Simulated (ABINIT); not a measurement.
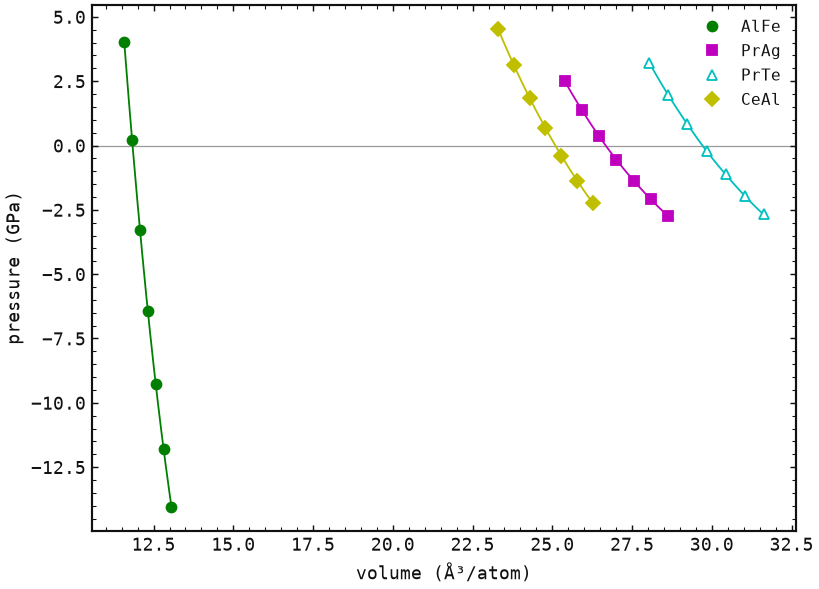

The figure shows the pressure against volume, with one curve for each compound, for AlFe, CeAl, PrAg and PrTe (all in space group Pm-3m (No. 221)).

How it was computed, with ABINIT 10.8.3: plane-wave DFT, collinear spins; energies at scaled volumes of the given cell, shape and fractions fixed, counted from the fit's minimum, third-order Birch-Murnaghan fit. Level: PBE, collinear spin.

```csv
setting,value
occupations,Fermi–Dirac
smearing width,0.05 eV
potentials,JTH PAW PBE v2.0
```

Settings that differ: AlFe: wave cutoff 707 eV, k mesh 9×9×9; PrAg: wave cutoff 544 eV, k mesh 7×7×7; PrTe: wave cutoff 544 eV, k mesh 7×7×7; CeAl: wave cutoff 544 eV, k mesh 7×7×7.

Q: Order the curves by fitted equilibrium volume, smallest first.

A: AlFe 11.843, CeAl 25.097, PrAg 26.689, PrTe 29.717 Å³/atom.

Q: Order the curves by fitted bulk modulus, smallest first.

A: PrAg 45.3, PrTe 49.2, CeAl 53.2, AlFe 175.6 GPa.

Caveats: may lie on a higher state (PrAg, PrTe, CeAl); pressures at fixed basis lie under the slope of the energies.

The computed values:

AlFe:
| volume (Å³/atom) | pressure (GPa) |
| --- | --- |
| 11.58 | 4.01 |
| 11.83 | 0.20 |
| 12.07 | −3.28 |
| 12.32 | −6.44 |
| 12.57 | −9.27 |
| 12.81 | −11.79 |
| 13.06 | −14.04 |

PrAg:
| volume (Å³/atom) | pressure (GPa) |
| --- | --- |
| 25.38 | 2.51 |
| 25.92 | 1.38 |
| 26.46 | 0.36 |
| 27.01 | −0.55 |
| 27.55 | −1.36 |
| 28.09 | −2.09 |
| 28.63 | −2.74 |

PrTe:
| volume (Å³/atom) | pressure (GPa) |
| --- | --- |
| 28.04 | 3.21 |
| 28.64 | 1.95 |
| 29.24 | 0.82 |
| 29.83 | −0.21 |
| 30.43 | −1.12 |
| 31.03 | −1.95 |
| 31.62 | −2.68 |

CeAl:
| volume (Å³/atom) | pressure (GPa) |
| --- | --- |
| 23.30 | 4.54 |
| 23.79 | 3.13 |
| 24.29 | 1.85 |
| 24.78 | 0.68 |
| 25.28 | −0.39 |
| 25.77 | −1.36 |
| 26.27 | −2.24 |

Cost: 4 timed runs behind this (PBE equation of state; inputs of 2 atoms) took 4.3 to 6.9 min of wall time each, on one thread of Arm Neoverse V1 or Arm Neoverse V2. Launch command: `abinit run.abi > log 2>&1`. The hosts were shared with other jobs.
